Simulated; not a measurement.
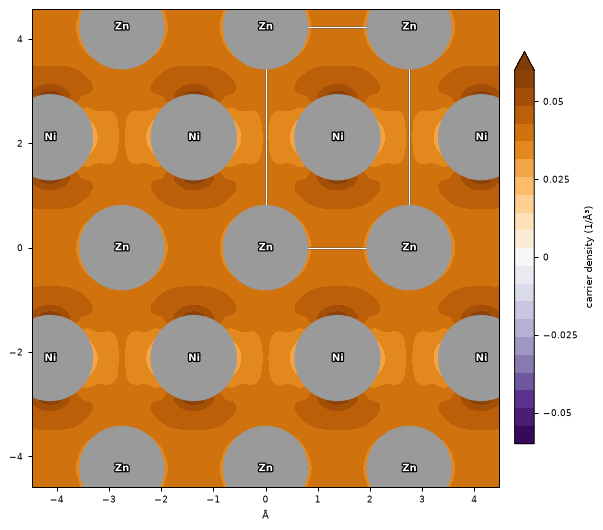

Figure. ZnNi. Where the hole sits when 0.1 electron is taken from the 2-atom cell of the calculation (uniform compensating background, atoms fixed); the change of density for each carrier, counted positive where the carrier is: a map on the (011) plane of the conventional cell, with grey discs over the atomic cores. Cores are masked to 0.8 Å (Zn) and 0.8 Å (Ni).

Space group P4/mmm; spin-polarised.

Computed with an electronic-structure code, DFT PBE, scalar-relativistic, plane waves, PAW.

In a PAW calculation such maps are meaningful between the atoms, not at the nuclei.

Q: Describe the change of density.

A: Summed over atomic cells sized by the Bader volumes, the hole divides as Ni about 55 % and Zn about 45 %; these cells fill 50 % (Zn) and 50 % (Ni) of the volume, so no element is strongly preferred.
Over the whole cell, outside the cores, it is densest at the edge of the masked core of Ni.
The counter-flow of charge adds up to under 0.1 e for each carrier.
These are shares of the net change, screening included; the states that take the carrier can be more concentrated.

Time and hardware: of two timed runs behind this (inputs of 2 atoms), the shorter took 24 s of wall time and the longer 28 s, on 2 threads of Arm Neoverse N1. Launch command: `dft run input.yaml --threads 2 --pin off --max-ram 4096MiB --backend cpu --events-out ev --progress --plain --runs-dir out`. The hosts were shared, and the program was a development build.
